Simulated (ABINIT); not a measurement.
System: VPbO3.

```
CELL_PARAMETERS angstrom
3.93257 0.00000 0.00000
0.00000 3.93257 0.00000
0.00000 0.00000 3.93257
ATOMIC_POSITIONS crystal
Pb 0.00000 0.00000 0.00000
V 0.50000 0.50000 0.50000
O 0.50000 0.00000 0.50000
O 0.50000 0.50000 0.00000
O 0.00000 0.50000 0.50000
```

Space group Pm-3m; a structure from a database of computed crystals, not necessarily the ambient phase; computed pressure about −3 GPa in this cell; spin-polarised.

Method: ABINIT, ABINIT Kohn-Sham DFT of a periodic cell, PBE, JTH PAW PBE v2.0.

What will maps of the valence pseudo-density and spin density show?

Answer. V–O (1.97 Å): the density is about 0.65 e/Å³ at the midpoint.
Pb–O (2.78 Å): ρ at the midpoint is about 0.18 e/Å³.
The spin density sits on V: +0.8 μB in one cell of 5 atoms: parallel moments, as they must be, since the calculation's own cell holds one magnetic site. The cell of the calculation (5 atoms) carries 0.9 μB of net spin moment.

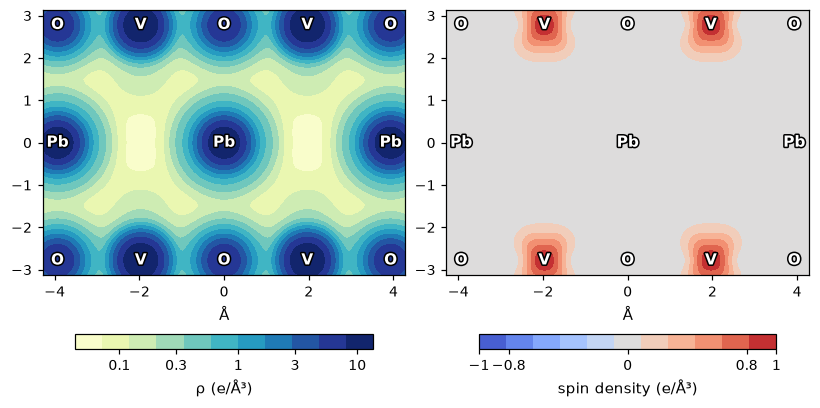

Computed valence pseudo-density and spin density on the (101̄) plane of the conventional cell, in this order. 

Core electrons are frozen (PAW), and the valence fields are smoothed inside the atomic spheres.

Time and hardware: the PBE single point behind this (5 atoms in its input) took 3 min of wall time on one thread of Arm Neoverse V1. Launch command: `abinit run.abi > log 2>&1`. The host was shared, so the time is rough.
